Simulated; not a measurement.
# W3S6N: single-point calculation (part 3 of 3)

W3S6N (slab, 10 atoms in the cell); DFT, PBEsol, plane waves, PAW, spin-polarised; cutoff 420 eV, 9×4×1 k-mesh, Gaussian smearing of 0.05 eV, collinear spins. The structure derives from an entry of the Crystallography Open Database. Some settings of this run were made unusual or wrong on purpose.

Geometry of the input (Å; fractional positions):
```
3.1476  0.0000  0.0000
-1.5738  6.4349  0.0000
0.0000  0.0000  25.5180
S  0.1415  0.2829  0.3331
S  0.9004  0.8009  0.3504
W  0.5309  0.0618  0.3770
S  0.6714  0.3427  0.4389
S  0.4303  0.8607  0.4562
W  0.0606  0.1212  0.4815
S  0.2058  0.4114  0.5473
S  0.9583  0.9165  0.5652
W  0.5911  0.1820  0.5881
N  0.6101  0.2199  0.6540
```

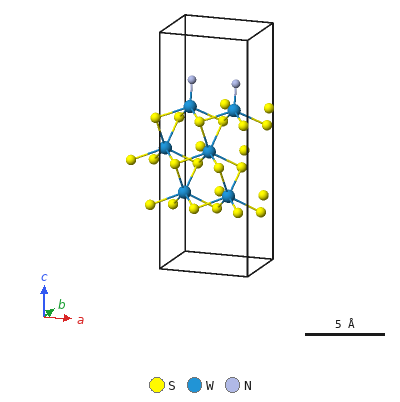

*The structure (ball-and-stick view of the 2 × 1 repeat of the cell, with the vacuum cut short, seen slightly off an axis; bonded neighbours outside the cell are drawn too). An atom can appear more than once, as a periodic image.*

```
at 1 of the mixer's solves, the last at iteration 9, it left a direction of its history that read negative out of its fit and stepped the other way along it
SCF converged after 30 iterations
Magnetization: -0.5376 μB (41.2312 up, 41.7688 down)
Absolute magnetization: 0.6202 μB (∫|ρ↑−ρ↓|, with the PAW one-centre terms)
Spin contamination: 0.0243 ħ² per cell (⟨S²⟩ above its minimum at these occupations)
Per-site moments (μB) at R_I (Å): [(-0.14232222786796625, 0.9897926828906861), (-0.15452013710489293, 0.9896959479340749), (0.02156438828661333, 0.9896959476432234), (-0.01807472091923777, 0.984393238661145), (-0.01804129558120968, 0.9853820083294178), (-0.03320897996644088, 0.984393238661145), (-0.003850716370282304, 0.9883862669044682), (-0.0033515276317395825, 0.9882136532526353), (0.001587423085075684, 0.7002685973817043), (-0.013161199660539934, 0.7002685973817043)]
Free energy (F): -36460.907232 eV
Harris-Foulkes:  -36460.907232 eV  (|F-HF|=7.28e-12)
Internal energy: -36460.898513 eV  (E = F + TS)
E sigma→0 (E₀):  -36460.902873 eV
Entropy (-TS):   -0.008718 eV (-0.872 meV/atom)
Fermi energy:    -1.150396 eV
Dipole field:    D = -0.052893 V/Å  (p = -0.151079 e·Å, saw-weighted, corrected)
Work function:   Φ+ = 7.5434 eV   Φ− = 6.1936 eV
Levels:          The Fermi level and band energies are counted from a zero that moves with the ramp; work functions are not
--- Per-component energies (eV) ---
  E_band       = -1537.818486
  E_kinetic    = 2115.768734
  E_local      = -63115.550336  (includes V_loc(G=0)·N_el)
  E_nonlocal   = 229.903280
  E_hartree    = 30487.011088
  E_xc         = -1427.282375
  E_vxc        = -1309.634234  (∫ρ·V_xc dr)
  E_paw        = -28935.413092  (= ΣΔE_a)
  E_vpaw       = -430.589870  (= ΣTr[D̂ρ^β])
  E_aug_tail   = -0.000109  (compensation charges beyond the density's cutoff)
  E_efield     = 0.003995  (sawtooth field / dipole correction)
  E_vefield    = -1.738122  (∫n·V_field dr)
  E_ewald      = 24183.595131
  E_core_change = 1.065171  (= ΣΔE_core)
  E_smearing   = -0.008718  (= −TS)
  E_closure    = -0.000000  (closes the sum)
  Σ components = -36460.907232   (vs F -36460.907232, Δ=0.00e0)
--- Forces (eV/Å), atoms counted from 1 ---
  atom   1  S     -0.00719341    -0.75499952     0.04067971
  atom   2  S      0.00917840     0.71336424    -0.25516775
  atom   3  W     -0.00075309     0.03069541     0.19503149
  atom   4  S      0.00380594    -0.01477728    -0.03915229
  atom   5  S     -0.00501324     0.03203648     0.05893104
  atom   6  W     -0.00011528    -0.00795177     0.00605645
  atom   7  S      0.00002758     0.00000410    -0.00336520
  atom   8  S      0.00003735     0.00044048    -0.00496089
  atom   9  W      0.00012836    -0.00025469     0.00364287
  atom  10  N     -0.00010263     0.00144317    -0.00169710
  max |Σ_I F_I| component: 1.67e-6 eV/Å
--- Band table (eV; the first three rows and the last of 38) ---
  k-point 0 ↑: bands = ["-75.2396", "-75.1479", "-74.7382", "-39.6833", "-39.4873", "-39.4290", "-39.4077", "-39.3477", "-39.2529", "-39.2069", "-39.0899", "-39.0784", "-15.7999", "-14.8501", "-14.1615", "-13.7763", "-13.7414", "-13.1231", "-12.7547", "-7.7078", "-7.2494", "-6.5040", "-6.1272", "-5.8366", "-5.1603", "-4.5209", "-4.4437", "-4.0356", "-3.8205", "-3.6904", "-3.3800", "-3.1757", "-3.0218", "-2.9519", "-2.9238", "-2.4486", "-2.0292", "-1.9341", "-1.8816", "-1.6111", "-1.5119", "-1.2574", "-0.9294", "1.0710", "1.2946", "1.4165", "1.4874", "1.9294", "2.4048", "2.6489", "2.8699", "3.1107", "3.1905"]
  k-point 1 ↑: bands = ["-75.2396", "-75.1479", "-74.7382", "-39.6833", "-39.4873", "-39.4290", "-39.4078", "-39.3477", "-39.2529", "-39.2069", "-39.0899", "-39.0784", "-15.7330", "-14.7961", "-14.2844", "-13.8365", "-13.7134", "-13.1136", "-12.8460", "-7.3901", "-7.1680", "-6.2746", "-6.0503", "-5.8767", "-5.1123", "-4.6912", "-4.4205", "-3.9957", "-3.8290", "-3.7636", "-3.6703", "-3.1948", "-3.1592", "-3.0087", "-2.9103", "-2.8292", "-2.6582", "-1.9190", "-1.7065", "-1.4323", "-1.2967", "-1.1729", "-0.9459", "1.1683", "1.2918", "1.4343", "1.6257", "1.8740", "2.4564", "2.4915", "2.8983", "3.1564", "3.2119"]
  k-point 2 ↑: bands = ["-75.2396", "-75.1479", "-74.7382", "-39.6833", "-39.4874", "-39.4290", "-39.4078", "-39.3477", "-39.2529", "-39.2069", "-39.0899", "-39.0784", "-15.6546", "-14.7366", "-14.4101", "-13.9290", "-13.6517", "-13.1059", "-12.9468", "-7.1170", "-6.9442", "-6.1080", "-5.9316", "-5.8192", "-5.0593", "-4.9696", "-4.3962", "-4.2513", "-3.9472", "-3.8362", "-3.6511", "-3.3650", "-3.2148", "-3.1159", "-2.9954", "-2.9494", "-2.8635", "-1.9569", "-1.5837", "-1.3588", "-1.3345", "-1.2225", "-0.8022", "1.1766", "1.3872", "1.4351", "1.7860", "1.8225", "2.3131", "2.5042", "2.8387", "3.3114", "3.3256"]
  k-point 18 ↓: bands = ["-75.2166", "-75.1583", "-74.7262", "-39.6847", "-39.5428", "-39.5248", "-39.4337", "-39.4251", "-39.4092", "-39.2997", "-39.2070", "-39.0511", "-14.1353", "-13.7892", "-13.7231", "-13.5356", "-12.9775", "-12.8614", "-12.7366", "-7.4373", "-7.2416", "-6.5553", "-6.3789", "-6.1654", "-5.8653", "-5.6605", "-5.3513", "-4.9805", "-4.8112", "-4.6222", "-4.1119", "-3.9277", "-3.7689", "-3.4342", "-3.2509", "-3.2378", "-2.8768", "-2.7670", "-2.4468", "-1.6707", "-1.3994", "-1.0689", "-0.4029", "1.3272", "1.5114", "1.8448", "2.1487", "2.3676", "2.7180", "2.9018", "2.9472", "3.7226", "3.7845"]
```

### What the run reported

| quantity | value |
| --- | --- |
| outcome | converged |
| electrons treated | 83 |
| free energy | −36460.9072 eV |
| Fermi energy | −1.150 eV |
| gap on the k-point mesh | none (metallic) |
| net moment of the cell | −0.54 μB |
| integrated absolute moment | 0.62 μB |
| largest force (length of the vector) | 0.758 eV/Å |
| wall time | 63 s (CPU time 2.1 min) |
| peak memory | 1.2 GiB |

### Notes

The input was spoiled on purpose: an extremely tight threshold (`scf.convergence.dr2_threshold`). The threshold was met all the same, at the cost of more iterations.

Hardware used: 2 threads of Intel Xeon 6975P-C (Granite Rapids). The host was shared with other jobs. The program was a development build.
